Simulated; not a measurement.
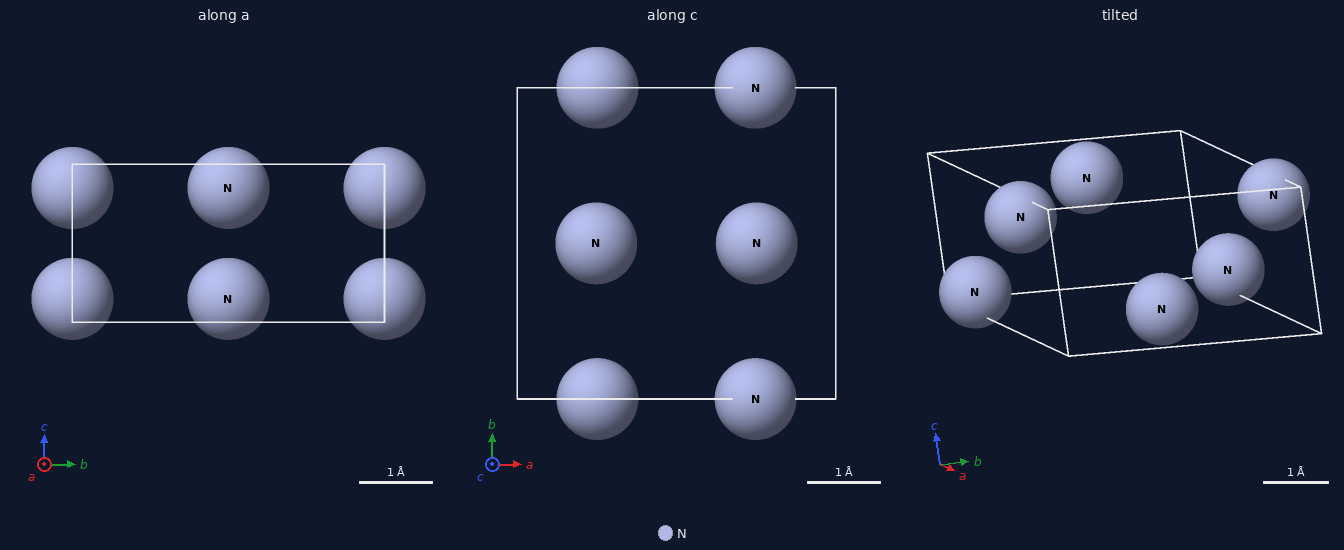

We look at a spheres-only model of the crystal along the a axis, along the c axis and slightly off an axis. The edges of the conventional unit cell are marked.

### How many atoms belong to the cell?

4 (nitrogen), counting shared atoms by their share.

### To which lattice type does it belong?

Base-centred monoclinic.

### Give the space group.

C2/m (No. 12), with N on 4i.

The model was built from a measured structure from the Crystallography Open Database, with elements exchanged, so it need not be a known form of the compound. The cell was then strained or its atoms displaced on purpose. It went into a calculation with the program.

At this level of theory the cell isn't at rest (stretched, at -36 GPa and force components up to 1.0 eV/Å), so its distances can differ from those at equilibrium, the more so the softer the solid.

The PBE single point behind this (2 atoms in its input) took 26 s of wall time on one thread (processor not recorded). The program was a development build.
